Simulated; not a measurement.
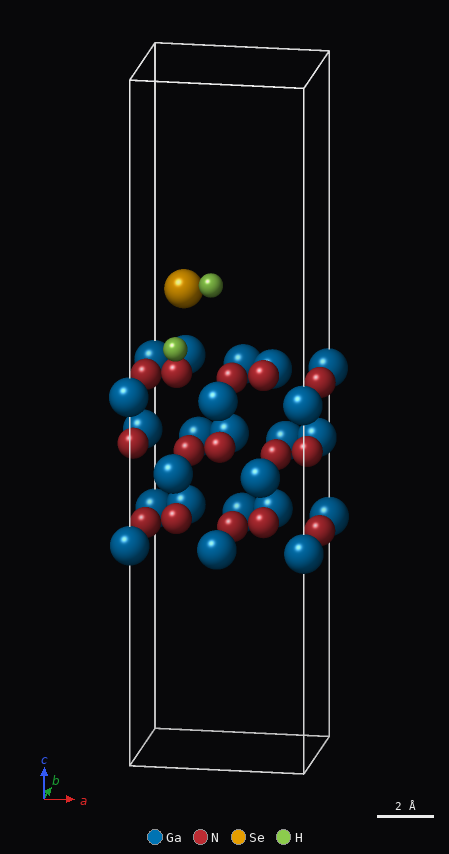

View from the side at a slight tilt, drawn as a spheres-only model. The simulation cell is drawn as a box.

Ga$_{12}$H$_{2}$SeN$_{12}$, a = 6.39 Å, b = 5.21 Å, c = 25.68 Å, α = 90.00°, β = 90.00°, γ = 90.00°.

Method: DFT PBE+D3(BJ), scalar-relativistic, plane waves, PAW; a kinetic-energy cutoff of 420 eV, Brillouin-zone sampling on a 3×3×1 mesh, Gaussian smearing of 0.05 eV, no spin polarisation.

Question: Does it come out as a metal, or with a gap?

Answer: A semiconductor at this level, with a gap of 0.76 eV on the k-mesh (the true edges may lie between mesh points, so the gap can be somewhat smaller).

It goes back to a structure as deposited in the Crystallography Open Database, from which, or from its relaxed cell, a slab was cut and an adsorbate added. The atoms were relaxed in a fixed cell with DFT PBE+D3(BJ), scalar-relativistic, plane waves, PAW, but for twelve held in place.

Some atoms were held in place while the others relaxed, and force components of up to 2.0 eV/Å remain on the held ones.

The PBE+D3(BJ) relaxation behind this (27 atoms in its input) needed 17 min on 4 threads of Arm Neoverse V1, with a peak memory of 2.6 GiB. The command was `dft run input.yaml --threads 4 --pin off --max-ram 10240MiB --backend cpu --events-out ev --progress --plain --runs-dir out`. The host was shared, so the time is rough. The program was a development build.
